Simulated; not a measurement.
**Single-point calculation, with input and output: W₁₆S₃₂F (part 2 of 2)**

The same run, continued: W₁₆S₃₂F (defect cell, 49 atoms in the cell); DFT PBE, scalar-relativistic, plane waves, PAW, spin-polarised; cutoff 420 eV, 1×1×1 k-mesh, Gaussian smearing of 0.05 eV, collinear spins. The structure derives from a Materials Project entry.

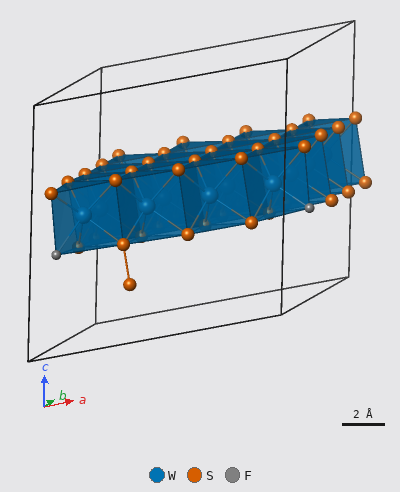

**Figure 1.** The structure as given in the input (polyhedral view of the cell of the calculation, with the vacuum cut short, seen slightly off an axis; polyhedra are completed across the faces of the cell). An atom can appear more than once, as a periodic image.

Output, continued
```
--- Forces (eV/Å), atoms counted from 1 ---
  atom   1  W     -0.00368239    -0.00110179     0.00051914
  atom   2  W     -0.00145775    -0.00018877     0.00001237
  atom   3  W      0.00897518    -0.00699915    -0.00155048
  atom   4  W     -0.01088729     0.01277331    -0.00470213
  atom   5  W      0.00282857     0.00492955    -0.00098865
  atom   6  W      0.00151585     0.00189372    -0.00017823
  atom   7  W     -0.00810907    -0.00806949     0.00037387
  atom   8  W     -0.00012653    -0.00277047    -0.00009463
  atom   9  W     -0.00083569    -0.00024015    -0.00073295
  atom  10  W     -0.00072057    -0.00168724    -0.00026384
  atom  11  W      0.00145338     0.00430538     0.00084680
  atom  12  W     -0.00258455    -0.00410001    -0.00018902
  atom  13  W     -0.00146667    -0.00535613     0.00510112
  atom  14  W      0.00208158    -0.00260643    -0.00476124
  atom  15  W      0.00060601    -0.00062184    -0.00009111
  atom  16  W      0.00184199     0.00132197     0.00014298
  atom  17  S     -0.00042033    -0.00180679    -0.00102761
  atom  18  S     -0.00076458    -0.00148644     0.00164845
  atom  19  S      0.00025517    -0.00067636    -0.00058218
  atom  20  S     -0.00064612     0.00218007    -0.00075654
  atom  21  S     -0.00120539     0.00126526     0.00057596
  atom  22  S      0.00258281     0.00000910     0.00279439
  atom  23  S      0.00175375    -0.00062782     0.00061214
  atom  24  S     -0.00163116    -0.00002919    -0.00117392
  atom  25  S     -0.00225376    -0.00205744    -0.00333802
  atom  26  S      0.00103600     0.00176776     0.00373492
  atom  27  S      0.00277786     0.00301643     0.00076003
  atom  28  S      0.00212867     0.00098506    -0.00073544
  atom  29  S      0.00000432     0.00086920    -0.00017874
  atom  30  S      0.00289990     0.00285039     0.00104607
  atom  31  S      0.00279814    -0.00070147    -0.00374458
  atom  32  S     -0.00020414     0.00618880    -0.00331993
  atom  33  S      0.00146790     0.00044536     0.00034034
  atom  34  S     -0.00014142    -0.00119984     0.00085405
  atom  35  S      0.00256992    -0.00170767     0.00456702
  atom  36  S     -0.00052498    -0.00266566    -0.00099369
  atom  37  S     -0.00181436     0.00839287     0.00216750
  atom  38  S     -0.00147067     0.00085804    -0.00082698
  atom  39  S     -0.00018625    -0.00154183     0.00141471
  atom  40  S     -0.00121106     0.00503845     0.00417050
  atom  41  S     -0.00115788    -0.00176610     0.00192012
  atom  42  S     -0.00244749    -0.00288198     0.00302494
  atom  43  S     -0.00121796    -0.00065074    -0.00105859
  atom  44  S      0.00105091     0.00325972    -0.00014216
  atom  45  S      0.00228237    -0.00364951    -0.00061662
  atom  46  S      0.00087478     0.00059938     0.00022476
  atom  47  S      0.00225212     0.00170095    -0.00075118
  atom  48  S     -0.00333131    -0.00084093    -0.00175804
  atom  49  F      0.00446184    -0.00661924    -0.00234551
  max |Σ_I F_I| component: 4.98e-5 eV/Å
--- Band table (eV) ---
  k-point 0 ↑: bands = ["-73.9547", "-73.9468", "-73.7131", "-73.7047", "-73.6990", "-73.6944", "-73.6832", "-73.6804", "-73.6738", "-73.6725", "-73.6707", "-73.6651", "-73.6232", "-73.6165", "-73.5743", "-73.4411", "-38.3962", "-38.2824", "-38.2521", "-38.2275", "-38.1646", "-38.1282", "-38.1202", "-38.1171", "-38.0992", "-38.0770", "-38.0706", "-38.0442", "-38.0272", "-38.0209", "-38.0052", "-37.9792", "-37.9727", "-37.9661", "-37.9623", "-37.9564", "-37.9542", "-37.9516", "-37.9450", "-37.9422",
      "-37.9415", "-37.9348", "-37.9303", "-37.9281", "-37.9241", "-37.9122", "-37.9100", "-37.9061", "-37.9054", "-37.8960", "-37.8896", "-37.8824", "-37.8671", "-37.8631", "-37.8569", "-37.8513", "-37.8478", "-37.8353", "-37.8216", "-37.8109", "-37.8002", "-37.7570", "-37.7421", "-37.7288", "-23.8920", "-15.0481", "-14.3487", "-13.6028", "-13.5724", "-13.5605", "-13.5408", "-13.4309", "-13.2431", "-12.8012", "-12.5603", "-12.5380", "-12.5201", "-12.5088", "-12.4975", "-12.4490",
      "-12.4388", "-12.4292", "-12.4222", "-12.3971", "-12.3948", "-12.3751", "-12.3571", "-12.2750", "-12.2089", "-12.1481", "-12.1261", "-12.1047", "-12.0968", "-12.0852", "-12.0815", "-12.0751", "-10.2321", "-6.4927", "-6.3832", "-6.3391", "-6.2050", "-6.0062", "-5.8511", "-5.8138", "-5.5263", "-5.4926", "-5.4336", "-5.4187", "-5.3266", "-5.3014", "-5.2879", "-5.2203", "-5.2041", "-5.1885", "-5.1814", "-5.0737", "-5.0255", "-4.9871", "-4.9715", "-4.9498",
      "-4.9188", "-4.8896", "-4.7887", "-4.5812", "-4.5214", "-4.4690", "-4.2939", "-4.2332", "-4.2292", "-4.1924", "-4.1488", "-4.1378", "-4.0510", "-4.0201", "-3.9635", "-3.8826", "-3.8653", "-3.8393", "-3.8225", "-3.7356", "-3.6519", "-3.6087", "-3.5899", "-3.5268", "-3.4502", "-3.3493", "-3.3388", "-3.3183", "-3.2927", "-3.2562", "-3.2333", "-3.1600", "-3.1157", "-3.0993", "-3.0753", "-3.0473", "-3.0417", "-3.0081", "-2.7742", "-2.7350",
      "-2.6220", "-2.5709", "-2.5603", "-2.4639", "-2.4375", "-2.4364", "-2.4137", "-2.3956", "-2.0556", "-2.0271", "-1.8927", "-1.8720", "-1.8262", "-1.7920", "-1.7820", "-1.7706", "-1.7589", "-1.7450", "-1.6929", "-1.6871", "-1.6715", "-1.6573", "-1.5454", "-1.5155", "-1.4900", "-1.4393", "-1.4158", "-1.4043", "-1.3846", "-1.3596", "-1.1930", "-1.1089", "-1.0525", "-0.7424", "-0.7046", "-0.6748", "-0.6541", "-0.6350", "-0.5980", "-0.5927",
      "-0.5715", "-0.5500", "-0.4713", "-0.4542", "-0.3719", "-0.3634", "-0.3203", "-0.2977", "0.1319", "0.1999", "0.2324", "1.2221", "2.1265", "2.2170", "2.3593", "2.5807", "2.5967", "2.6032", "2.6293", "2.6347", "2.6466", "2.6841", "2.6893", "2.7173", "2.7306", "2.7799", "2.7911", "2.8062", "2.8303", "2.9866"]
  k-point 0 ↓: bands = ["-73.9295", "-73.9241", "-73.7129", "-73.7045", "-73.6988", "-73.6944", "-73.6796", "-73.6781", "-73.6730", "-73.6712", "-73.6705", "-73.6683", "-73.6207", "-73.6178", "-73.5741", "-73.2020", "-38.3776", "-38.2620", "-38.2182", "-38.2006", "-38.1357", "-38.1232", "-38.1123", "-38.0936", "-38.0908", "-38.0738", "-38.0611", "-38.0345", "-38.0249", "-38.0138", "-37.9998", "-37.9789", "-37.9716", "-37.9654", "-37.9625", "-37.9555", "-37.9523", "-37.9515", "-37.9440", "-37.9417",
      "-37.9394", "-37.9341", "-37.9253", "-37.9220", "-37.9097", "-37.9088", "-37.9072", "-37.9031", "-37.9004", "-37.8980", "-37.8850", "-37.8801", "-37.8635", "-37.8556", "-37.8534", "-37.8502", "-37.8486", "-37.8328", "-37.8144", "-37.8089", "-37.7916", "-37.5654", "-37.5221", "-37.2529", "-23.7874", "-15.0284", "-14.3446", "-13.5996", "-13.5706", "-13.5582", "-13.5369", "-13.4267", "-13.2321", "-12.7985", "-12.5571", "-12.5344", "-12.5174", "-12.5034", "-12.4952", "-12.4461",
      "-12.4326", "-12.4258", "-12.4194", "-12.3961", "-12.3917", "-12.3742", "-12.3527", "-12.2669", "-12.2005", "-12.1455", "-12.1208", "-12.1023", "-12.0955", "-12.0836", "-12.0801", "-12.0707", "-10.1999", "-6.4561", "-6.3513", "-6.2875", "-6.1710", "-5.9935", "-5.8342", "-5.7298", "-5.5119", "-5.4741", "-5.4237", "-5.4128", "-5.2988", "-5.2894", "-5.2719", "-5.2151", "-5.1985", "-5.1749", "-5.1705", "-5.0565", "-5.0112", "-4.9816", "-4.9674", "-4.9442",
      "-4.9120", "-4.8832", "-4.7774", "-4.5644", "-4.5037", "-4.4405", "-4.2820", "-4.2287", "-4.2178", "-4.1827", "-4.1358", "-4.1268", "-4.0446", "-4.0116", "-3.9494", "-3.8797", "-3.8580", "-3.8324", "-3.8116", "-3.7190", "-3.6402", "-3.5945", "-3.5854", "-3.5182", "-3.4423", "-3.3390", "-3.3284", "-3.3101", "-3.2862", "-3.2518", "-3.2302", "-3.1509", "-3.1067", "-3.0894", "-3.0565", "-3.0418", "-3.0277", "-2.9879", "-2.7659", "-2.7090",
      "-2.5842", "-2.5602", "-2.5493", "-2.4522", "-2.4329", "-2.4209", "-2.4000", "-2.3729", "-2.0346", "-2.0185", "-1.8815", "-1.8664", "-1.8171", "-1.7882", "-1.7771", "-1.7650", "-1.7533", "-1.7367", "-1.6865", "-1.6774", "-1.6679", "-1.6530", "-1.5388", "-1.5063", "-1.4849", "-1.4310", "-1.4117", "-1.3998", "-1.3759", "-1.3479", "-1.1819", "-1.0987", "-1.0476", "-0.7308", "-0.6871", "-0.6624", "-0.6448", "-0.6120", "-0.5889", "-0.5749",
      "-0.5554", "-0.5164", "-0.4433", "-0.4292", "-0.3624", "-0.3590", "-0.2979", "-0.2570", "0.1556", "0.2170", "0.2732", "1.7378", "2.1809", "2.2553", "2.3987", "2.5893", "2.6050", "2.6158", "2.6324", "2.6426", "2.6529", "2.7048", "2.7131", "2.7271", "2.7496", "2.7917", "2.7951", "2.8197", "2.8583", "3.0413"]
--- Löwdin populations: 49 sites ---
  site symbol       q [e]    m [muB]
     0      W     13.5224     0.0011
     1      W     13.5309    -0.0174
     2      W     13.3943     0.0764
     3      W     13.3930     0.0573
     4      W     13.5690    -0.0143
     5      W     13.5251    -0.0008
     6      W     13.5362     0.0019
     7      W     13.5226     0.0005
     8      W     13.5248     0.0193
     9      W     13.5258     0.0025
    10      W     13.5318     0.0117
    11      W     13.5278     0.0050
    12      W     13.5563     0.6295
    13      W     13.5699     0.0005
    14      W     13.5264    -0.0026
    15      W     13.5289     0.0020
    16      S      6.1175    -0.0008
    17      S      6.1120    -0.0003
    18      S      6.1117     0.0186
    19      S      6.1159     0.0124
    20      S      6.1141     0.0003
    21      S      6.0968     0.0093
    22      S      6.1193    -0.0035
    23      S      6.1227    -0.0012
    24      S      6.1206    -0.0002
    25      S      6.0982     0.0041
    26      S      6.1113     0.0019
    27      S      6.1194     0.0030
    28      S      6.1195     0.0025
    29      S      6.1157     0.0005
    30      S      6.1048     0.0022
    31      S      6.1033    -0.0004
    32      S      6.1152    -0.0012
    33      S      6.1142     0.0000
    34      S      6.1225     0.0156
    35      S      6.3152     0.0352
    36      S      5.6797     0.0083
    37      S      6.0990     0.0024
    38      S      6.1012     0.0012
    39      S      6.1112     0.0210
    40      S      6.1056     0.0005
    41      S      6.1149    -0.0004
    42      S      6.1134     0.0050
    43      S      6.1118    -0.0000
    44      S      6.0999     0.0024
    45      S      6.1013     0.0007
    46      S      6.1144     0.0009
    47      S      6.1024    -0.0002
    48      F      7.4311     0.0508
  spilling = 0.009360 (of n_electrons = 423.000000)
--- Band densities, each state counted as filled ---
  window                                       electrons  max residual (eV)  cut levels
  e_range: [-0.86, -0.25]            1.000000 + 0.000000             2.7e-6           0
  e_range: [0.25, 0.86]              2.000000 + 3.000000             2.1e-6           0
  e_range: [-0.29, -0.23]            1.000000 + 0.000000             2.7e-6           0
  e_range: [0.23, 0.29]              0.000000 + 1.000000             1.4e-6           0
  e_range: [-1.38, -1.18]            3.000000 + 3.000000             3.5e-6           0
  e_range: [-2.25, -1.71]          15.000000 + 15.000000             2.2e-6           0
```

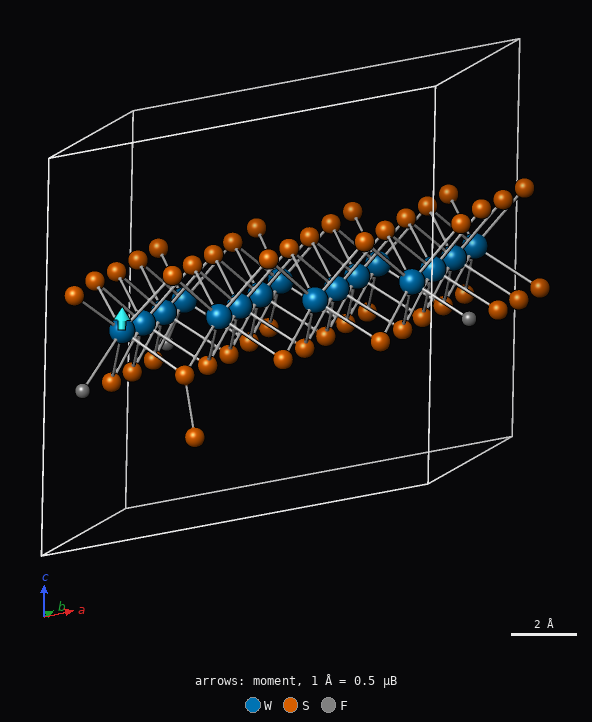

**Figure 2.** Magnetic moments of the sites as teal arrows (ball-and-stick view of the cell of the calculation, with the vacuum cut short, seen slightly off an axis; bonded neighbours outside the cell are drawn too); small moments hardly show. The run is collinear, so the axis drawn is arbitrary. Site moments: W13 (0.38 μB); F49 (0.06 μB). They are counted near the atoms and needn't add up to the moment of the cell. Atoms are counted from 1 in the order of the input.

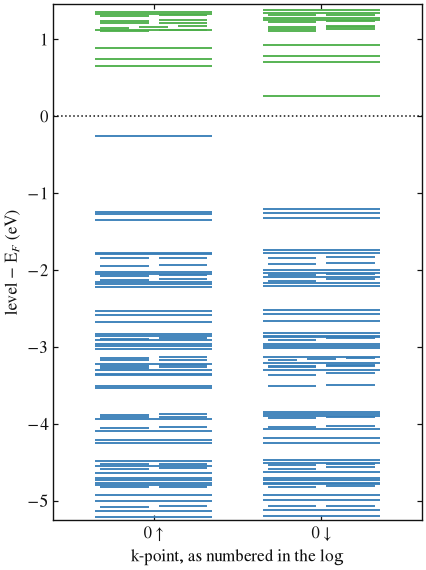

**Figure 3.** Kohn–Sham levels near the Fermi level (dotted) at the few k-points that the log prints; levels within 0.02 eV of each other stand side by side. Among these points the highest filled and lowest empty levels are 0.52 eV apart, which is the gap on the mesh.

The run behind this (49 atoms in its input, 3 SCF iterations) took 91 s of wall time on 4 threads of Arm Neoverse V1, with a peak memory of 4.9 GiB. Command: `dft run input.yaml --threads 4 --pin off --max-ram 10240MiB --backend cpu --events-out ev --progress --plain --runs-dir out`. The host was shared with other jobs. The program was a development build.
